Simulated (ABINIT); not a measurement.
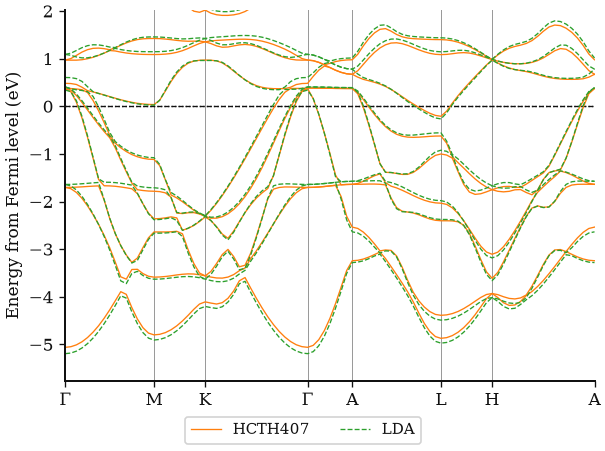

Band structures of CdI2-type TiTe2, space group P-3m1 (No. 164), 3 atoms in the cell (a = 3.777 Å, c = 6.498 Å (hexagonal axes)), by two methods on the same cell. Each is counted from its own Fermi level.

How do the methods compare?

Both give a metal. Levels within 1 eV of the Fermi level differ by 0.04 eV on average and by 0.12 eV at most (between Γ and M).

Settings. HCTH407: JTH PAW PBE v2.0, no spin polarisation, no spin-orbit coupling, 8×8×4 k mesh, 408 eV cutoff, Fermi-Dirac smearing of 0.05 eV (ABINIT 10.8.3 (patched build)). LDA: JTH PAW LDA v2.0, no spin polarisation, no spin-orbit coupling, 8×8×4 k mesh, 408 eV cutoff, Fermi-Dirac smearing of 0.05 eV (ABINIT).

The cell is at −4 GPa in LDA and 3 GPa in HCTH407. Spin-orbit coupling is left out, which matters for Te. HCTH407: the PAW data sets were made with another functional.

Wall-clock times with 3 atoms in the input: LDA band structure, 2.5 min; HCTH407 band structure, 3 min. They ran on one thread of Arm Neoverse N1. The times give a sense of scale, and aren't a controlled comparison. The hosts were shared with other jobs, which can slow a run.
